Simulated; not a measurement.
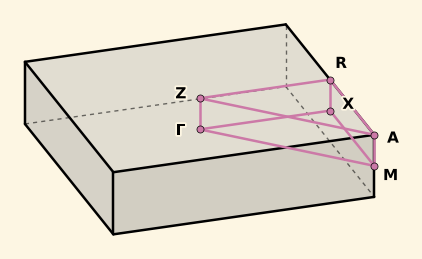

Crystal: K3SrNb4O12, the end point of a relaxation with the program, DFT PBE, scalar-relativistic, plane waves, PAW. The figure shows the first Brillouin zone with its special points and a band path. Symmetry computed with spglib at a tolerance of 0.002 Å; standard conventional cell.

Labels and path follow the convention of Hinuma et al. (2017), as computed by seekpath.

Q: Which Bravais lattice has this zone?

A: A primitive tetragonal lattice (tP; extended symbol tP1). The zone is a parallelepiped in its combinatorial type: 6 faces (6 with 4 edges), 12 edges, 8 vertices.

Q: In which order does the conventional band path visit the special points?

A: Γ–X–M–Γ–Z–R–A–Z | X–R | M–A

Cost: the PBE cell relaxation behind this (20 atoms in its input) took 4.5 min of wall time on 2 threads of Intel Xeon 6975P-C (Granite Rapids), with a peak memory of 1.5 GiB. The host was shared with other jobs. The program was a development build.
